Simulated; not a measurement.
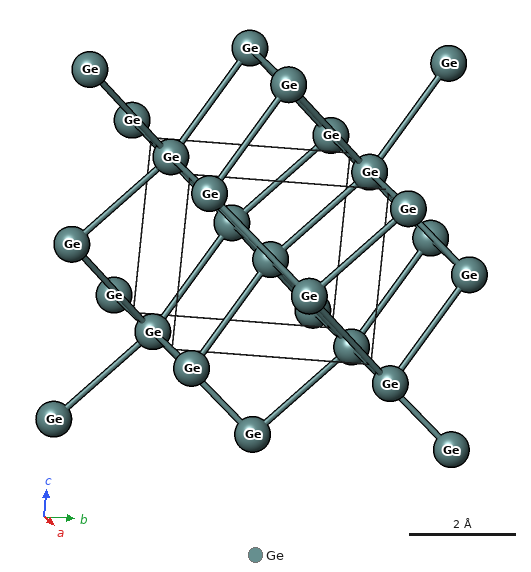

A crystal of Ge (set up in P-1), before the relaxation. A ball-and-stick model of the cell of the calculation, reduced to other axes, seen slightly off an axis. Lengths and directions refer to the drawn axes.

Case: all atoms moved at random, sigma 0.02 Å for each component, cell strained at random, sigma 0.03; relaxed back.

These are results of an electronic-structure code, DFT PBEsol, scalar-relativistic, plane waves, PAW, not measurements.

Input file:
```yaml
crystal:
  lattice:
    - [-2.4153674042, 2.5954814621, 1.3602802751]
    - [2.4846453834, -2.6102905519, 1.514588324]
    - [2.5515893559, 2.7465125037, -1.3874564127]
  atoms:
    - { symbol: Ge, position: [0.2501446995, 0.7515809073, 0.4954399504] }
    - { symbol: Ge, position: [0.4998553005, 0.4984190927, 0.0045600496] }
basis:
  ecutwfc: 420
kpoints:
  mp_grid: { grid: [14, 14, 14] }
hamiltonian:
  xc: pbesol
scf:
  occupations: { method: gaussian, width: 0.15 }
output:
  forces: true
  stress: true
  eigenvalues: true
relax:
  adjacent_minimum: "off"
  f_tol: 0.01
  max_steps: 80
  cell: { stress_tol: 0.1 }
```

Launched with:
```bash
dft run input.yaml --threads 2 --pin off --max-ram 5120MiB --backend cpu --events-out ev --progress --plain --runs-dir out
```

Where does the relaxation end?

After 4 accepted moves (6 points after the start) the energy has fallen by 43.4 meV per atom. Largest force component: 0.23 eV/Å at the start, 0.0006 eV/Å at the end. Pressure: −2.91 GPa at the start and 0.00 GPa at the end. The line search rejected the trial step at point 3 of the run, counted from 0. The SCF was repeated once at an unchanged geometry on a basis and grid sized afresh for the cell, which shifted the energy by 0.2 meV per atom at most. The largest moves relative to the cell, 0.020 Å, are those of Ge1 and Ge2. Ge1 goes along [−1 1 −3]. Cell: a 2.876 → 2.840 Å (−1.2 %), b 3.797 → 3.866 Å (+1.8 %), c 3.997 → 3.866 Å (−3.3 %), α 86.5° → 82.3°, β 70.4° → 68.5°, γ 70.2° → 68.5°. Volume −4.9 %. Some distances before and after: Ge1–Ge2 2.810 → 2.639 Å, Ge1–Ge2 (another image) 2.733 → 2.639 Å, Ge1–Ge2 (another image) 2.565 → 2.640 Å, Ge1–Ge1 2.876 → 2.840 Å. Among the angles between lasting bonds that change: Ge2–Ge1–Ge2 97.8° → 94.2°, Ge2–Ge1–Ge2 91.1° → 94.1°, Ge1–Ge1–Ge2 103.0° → 105.6°. The space group (tolerance 0.01 Å) goes from P-1 (No. 2) to I4_1/amd (No. 141). The run took 3.4 min on 2 threads of Arm Neoverse V1, on a shared host, peak memory 1.1 GiB.

After the run, drawn alike:

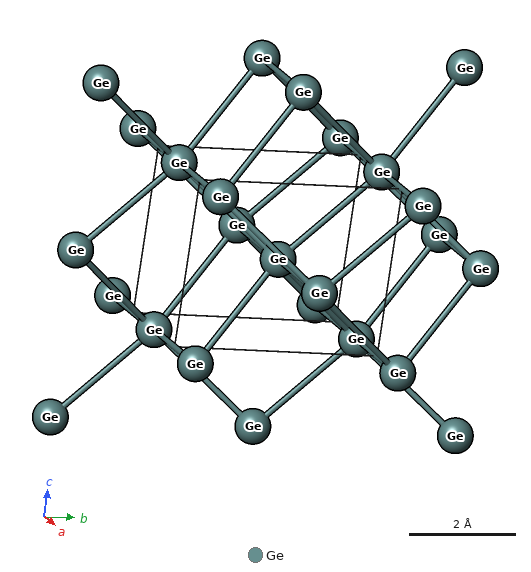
